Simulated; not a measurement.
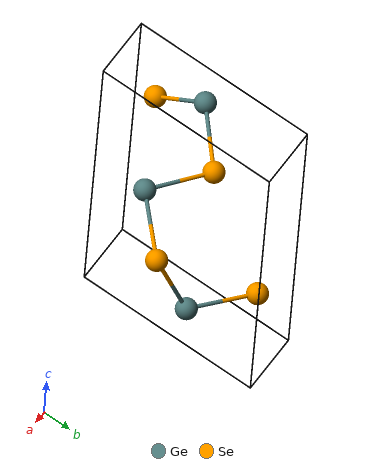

This ball-and-stick model is shown slightly off an axis. Lines trace the edges of the cell (the run's own, in a reduced setting).

```yaml
crystal:
  lattice:
    - [6.06743, 0.00000, 0.00000]
    - [0.00000, 6.06743, 0.00000]
    - [-3.03372, -3.03372, 4.82568]
  atoms:
    - { symbol: Ge, position: [0.50000, 0.50000, 0.00000] }
    - { symbol: Ge, position: [0.75000, 0.25000, 0.50000] }
    - { symbol: Se, position: [0.85872, 0.37503, 0.25003] }
    - { symbol: Se, position: [0.12500, 0.14128, 0.74997] }
    - { symbol: Se, position: [0.39130, 0.87500, 0.25003] }
    - { symbol: Se, position: [0.62497, 0.60870, 0.74997] }
```

Method used: DFT PBE, scalar-relativistic, plane waves, PAW. It ran with a basis cut at 420 eV, k-points about 0.24 Å⁻¹ apart, Gaussian smearing of 0.02 eV, no spin polarisation.

> How charged are the atoms, by the Bader scheme?

Ge +0.91 e; Se -0.46 e.

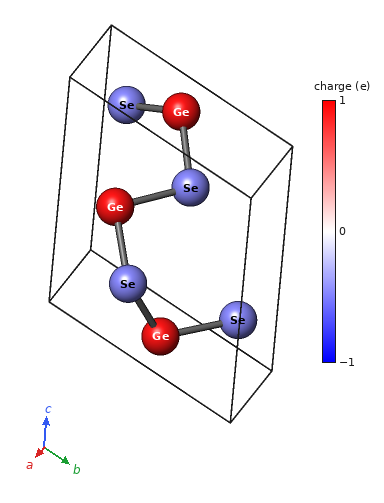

The atoms coloured by those charges.

The structure comes from a structure as deposited in the Crystallography Open Database. Earlier steps of the study may have refined or changed the cell and positions. A calculation with the program used it as input.

Cost: a run of the PBE single point behind this (6 atoms in its input) needed 2 min (wall time) on 2 threads of Arm Neoverse V2, with a peak memory of 1 GiB. Launch command: `dft run input.yaml --threads 2 --pin off --max-ram 5120MiB --backend cpu --events-out ev --progress --plain --runs-dir out`. The host was shared with other jobs. The program was a development build.
